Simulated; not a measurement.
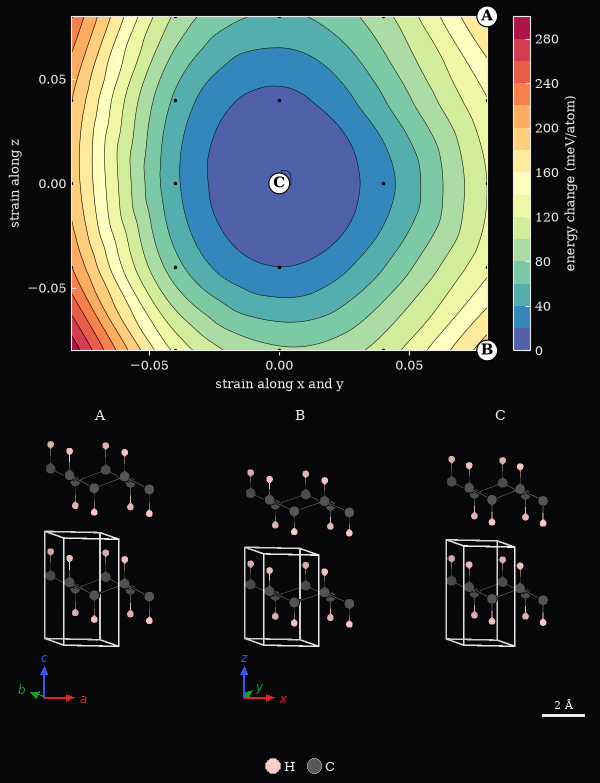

A scan of solid HC (P-3m1): the cell is strained equally along x and y and separately along z, with the atoms kept at their fractional coordinates. x, y and z are the Cartesian axes of the input. The map is interpolated between the computed points (dots). The lettered frames are marked on it. Style: ball-and-stick. Shown: the cell of the calculation, repeated 2 × 2 × 2 with one cell outlined, slightly off an axis.

Computed with an electronic-structure code, DFT PBE+D3(BJ), scalar-relativistic, plane waves, PAW. Set-up: plane-wave cutoff 420 eV; k-point mesh 12 × 12 × 6; occupations gaussian; smearing width 0.05 eV; no spin polarisation. Energies (free energies at the smearing named) are counted from the cell as listed in its source, which wasn't relaxed.

Q: Describe the energy landscape.

A: In pairs of (strain along x and y; strain along z): the lowest computed point lies at (0.000, 0.000) (0.0 meV/atom), the highest at (−0.080, −0.080) (294.1 meV/atom).  Over the ranges scanned the energy rises more along the first axis, the in-plane strain. The pressure runs from −28.7 GPa at (0.080, 0.080) to 75.1 GPa at (−0.080, −0.080). The frames lie at A (0.080, 0.080): 184.5 meV/atom, B (0.080, −0.080): 191.6 meV/atom, C (0.000, 0.000): 0.0 meV/atom.

Time and hardware: 23 of the runs behind this (PBE+D3(BJ) single point; inputs of 4 atoms) needed 1.5 to 2.5 s of wall time each (median 1.7 s), on one thread (processor not recorded). The program was a development build.
